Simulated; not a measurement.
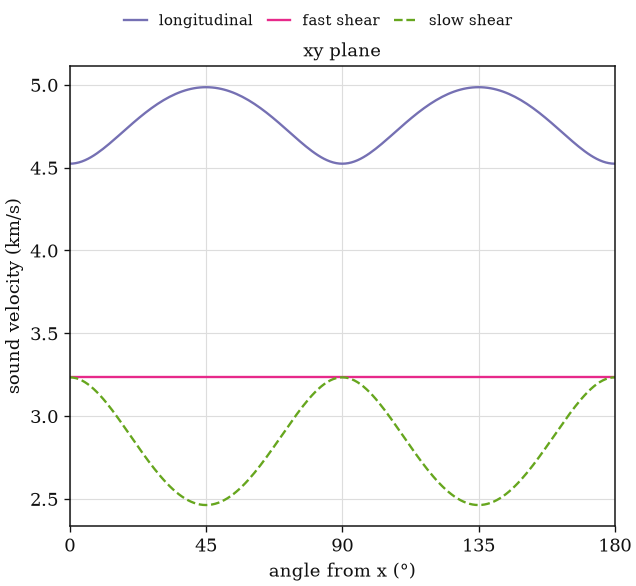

The picture above shows the sound velocities against the direction of travel in the xy plane, from the elastic constants and the density for GaAs, space group F-43m (No. 216).

The given structure:
```
CELL_PARAMETERS angstrom
0.00000 2.82685 2.82685
2.82685 0.00000 2.82685
2.82685 2.82685 0.00000
ATOMIC_POSITIONS crystal
As 0.75000 0.75000 0.75000
Ga 0.00000 0.00000 0.00000
```

Calculation: plane-wave DFT, no spin polarisation; elastic constants in Voigt order on the axes of the given cell. Level: LDA.

```tsv
setting	value
k mesh	6×6×6
occupations	fixed
potentials	built-in PAW
wave cutoff	420 eV
density cutoff	1680 eV
program settings	xc grid level 1
```

Q: How fast does sound travel along the Cartesian axes?

A: Along x the longitudinal wave runs at 4.52 km/s and the transverse ones at 3.23 and 3.23 km/s, the same along y and z; along x + y they run at 4.99, 3.23 and 2.46 km/s (density 5.32 g/cm³).

Cost: the LDA elastic-constant run behind this (2 atoms in its input) needed 32 s on 2 threads of Intel Xeon at 2.5 GHz (Skylake/Cascade Lake), with a peak memory of 0.39 GiB. The host was shared, and the program was a development build.
